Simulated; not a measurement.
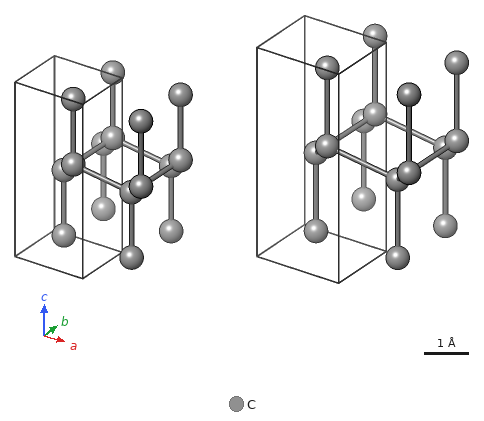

Two geometries of solid C (a generated structure, set up in P6_3/mmc) (coarse preliminary run), drawn at one scale. One is the start of a relaxation, the other its converged end. The picture is a ball-and-stick view of the cell of the calculation, repeated 2 × 2 × 1 with one cell outlined, seen slightly off an axis.

All numbers below come from DFT LDA, scalar-relativistic, plane waves, PAW. Set-up: plane-wave cutoff 420 eV; k-point mesh 6 × 6 × 4; occupations gaussian; smearing width 0.1 eV; no spin polarisation; cell and atoms relaxed; force threshold 0.05 eV/Å; at most 60 steps.

> Which of the two is the end point?

The left one is the relaxed one. Case: Si → C on all its sites, cell and atoms relaxed. No atom moves by more than 0.005 Å relative to the cell. The volume changes by −42.7 %, with a = b 2.997 → 2.484 Å (−17.1 %), c 4.957 → 4.136 Å (−16.6 %). Near-neighbour distances that change, for instance: C–C 1.840 → 1.525 Å, C–C 1.854 → 1.549 Å. The space group stays P6_3/mmc (No. 194). After 8 accepted moves (10 points after the start) the energy has fallen by 1793 meV per atom. Largest force component: 0.29 eV/Å at the start, 0.00025 eV/Å at the end. The pressure goes from −87.41 to 0.00 GPa. The SCF was repeated twice at an unchanged geometry on a basis and grid sized afresh for the cell, which shifted the energy by 4.7 meV per atom at most. Cost: 16 s on 1 thread of Intel(R) Xeon(R) Platinum 8259CL CPU @ 2.50GHz (Skylake/Cascade Lake) (shared host), peak memory 0.34 GiB.
